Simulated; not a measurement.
A periodic structure is given below.

```cif
data_structure
_symmetry_space_group_name_H-M 'P 1'
_symmetry_Int_Tables_number 1
_cell_length_a 3.8602
_cell_length_b 3.8602
_cell_length_c 22.4591
_cell_angle_alpha 90.000
_cell_angle_beta 90.000
_cell_angle_gamma 90.000
_cell_volume 334.67
loop_
_atom_site_label
_atom_site_type_symbol
_atom_site_fract_x
_atom_site_fract_y
_atom_site_fract_z
_atom_site_occupancy
In1 In 0.50000 0.50000 0.37765 1
P1 P 0.00000 0.00000 0.37765 1
In2 In 0.00000 0.00000 0.49966 1
P2 P 0.50000 0.50000 0.49723 1
In3 In 0.50000 0.50000 0.61551 1
P3 P 0.00000 0.00000 0.62235 1
```

**What does this file describe?**

The stoichiometry is InP. With Z = 3, the cell contains 3 In, 3 P. In takes three kinds of site: 1b with five P in a square pyramidal arrangement at 2.69 to 2.73 Å; 1a with six P in an octahedral arrangement at 2.73 to 2.76 Å; 1b with five P in a square pyramidal arrangement at 2.66 to 2.73 Å. P takes three kinds of site: 1a with five In in a square pyramidal arrangement at 2.73 to 2.74 Å; 1b with six In in an octahedral arrangement at 2.66 to 2.73 Å; 1a with five In in a square pyramidal arrangement at 2.73 to 2.76 Å. The contacts within bonding distance build InP layers parallel to (001).

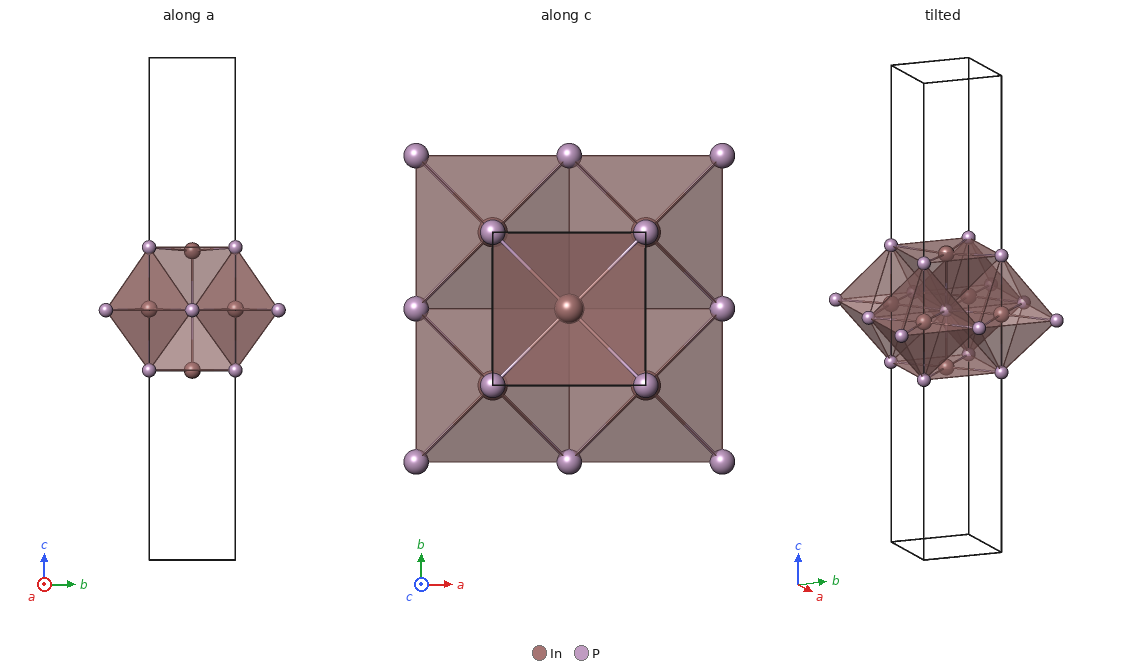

A polyhedral rendering, viewed along the a axis, along the c axis and slightly off an axis. The box is the simulation cell; atoms on or close to its faces, edges and corners are drawn wherever they repeat. Some atoms of the next cells are drawn as well. Colours: indium brown, phosphorus pink.

It goes back to a structure based on an entry of the Crystallography Open Database, from which, or from its relaxed cell, a slab was cut. The atoms were relaxed in a fixed cell with DFT PBEsol, scalar-relativistic, plane waves, PAW, but for two held in place.

Cost: a run of the PBEsol relaxation behind this (6 atoms in its input) needed 31 s (wall time) on 2 threads of Intel Xeon Platinum 8488C (Sapphire Rapids), with a peak memory of 0.63 GiB. The command was `dft run input.yaml --threads 2 --pin off --max-ram 5120MiB --backend cpu --events-out ev --progress --plain --runs-dir out`. The host was shared with other jobs. The program was a development build.
